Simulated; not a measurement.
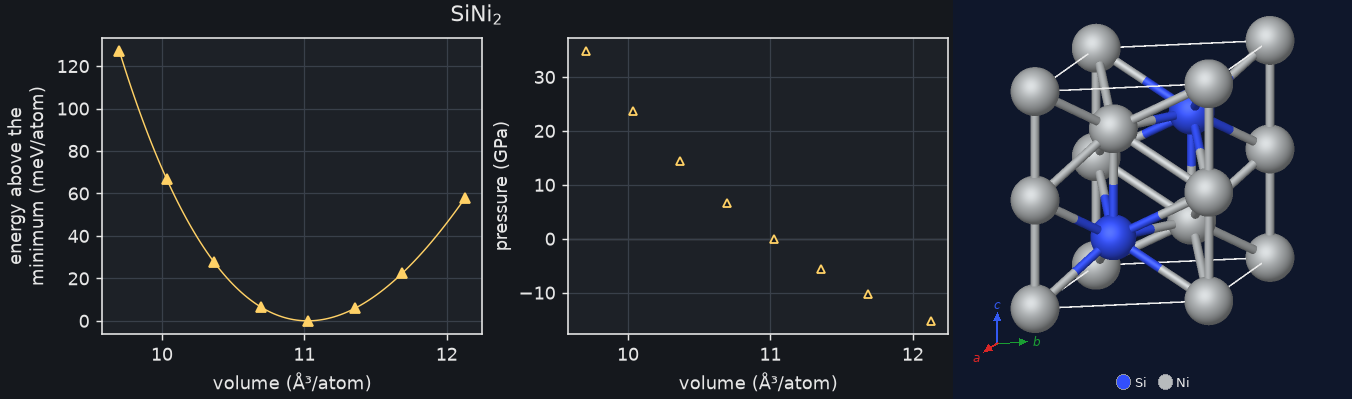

Figure. Energy above the minimum and pressure against volume for SiNi₂, space group P6_3/mmc (No. 194). The conventional cell is drawn beside the plot.

A third-order Birch–Murnaghan fit gives V0 = 11.02 Å³/atom, B0 = 201 GPa and B′ = 4.7. The energy above the minimum is 126.9 meV/atom at volume 9.702 Å³/atom and 57.8 meV/atom at 12.128 Å³/atom; the lowest computed point is at volume 11.025 Å³/atom (0.0 meV/atom), and no other minimum shows. The pressure falls from 34.76 GPa at volume 9.702 Å³/atom to −15.23 GPa at 12.128 Å³/atom, and changes sign near 11.03 Å³/atom. The solid is metallic at every point.

Calculation: third-order Birch-Murnaghan fit to density functional energies at scaled volumes of the given relaxed cell, shape and atoms relaxed at each volume (as far as symmetry leaves them free); energies count from the fitted minimum; plane waves with PAW datasets, Γ-centred k mesh. Level: PBE, no spin polarisation.

wave cutoff 420 eV; k mesh 12×12×8; occupations Gaussian; smearing width 0.1 eV.

Cell as given: a = 3.912 Å, b = 3.912 Å, c = 4.991 Å, α = 90.00°, β = 90.00°, γ = 120.00°; 6 atoms.

Note: no spin polarisation, a magnetic state may lie lower.

Wall time of the runs with 6 atoms in the input, where recorded: PBE cell relaxation, 64 s; PBE fixed-volume relaxation (7 runs), 57 to 78 s each. They ran on one thread of Arm Neoverse V2. The times give a sense of scale, and aren't a controlled comparison. The hosts were shared with other jobs. The program was a development build.
